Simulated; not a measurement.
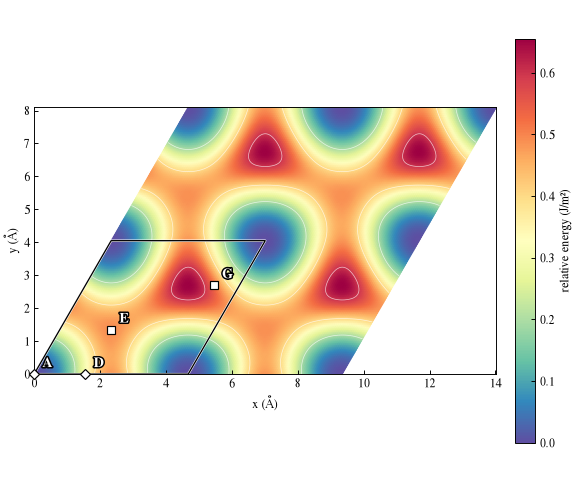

CdTe (P6_3mc, No. 186; 8 atoms in the cell). 
- Gamma surface: rigid slide across a plane, one fault a cell; the plane is (0 0 1) of the conventional cell, and the faces at the cut hold Cd and Te.
- Places are given modulo a cell vector. The map is drawn in real space over the plane of the slide.
- Nothing is relaxed (rigid halves, spacing across the cut fixed).
- Grid: 6 × 6 points; 10 points were computed and 26 follow by symmetry.
- All energies are given in J/m² relative to the lowest grid point.
- These are results of DFT PBE, scalar-relativistic, plane waves, PAW, not measurements. Settings: cutoff 420 eV, k-mesh 7×7×2 in the order of the run's cell vectors, gaussian smearing 0.05 eV, no spin polarisation.

In the figure: a smooth colour map with a few white contour lines, the outline of one cell of the 2 × 2 shown, lettered points. Between grid points the surface is interpolated.

Rank the lettered points by energy, lowest first.

Answer. A (0.000 J/m²), D (0.313 J/m²), E (0.489 J/m²), G (0.527 J/m²).

What kind of point is each of A, D, E: minimum, saddle, maximum or slope?

Answer. A: minimum; D: on a slope; E: maximum. (In these two coordinates alone; a stationary point may lie a little off the grid point.)

PAW datasets: the set soft_1.

The run behind this (8 atoms in its input) took 8.8 min (wall time) on 2 threads of Arm Neoverse V1. Launch command: `dft run input.yaml --threads 2 --pin off --max-ram 4096MiB --backend cpu --events-out ev --progress --plain --runs-dir out`. The host was shared, and the program was a development build.
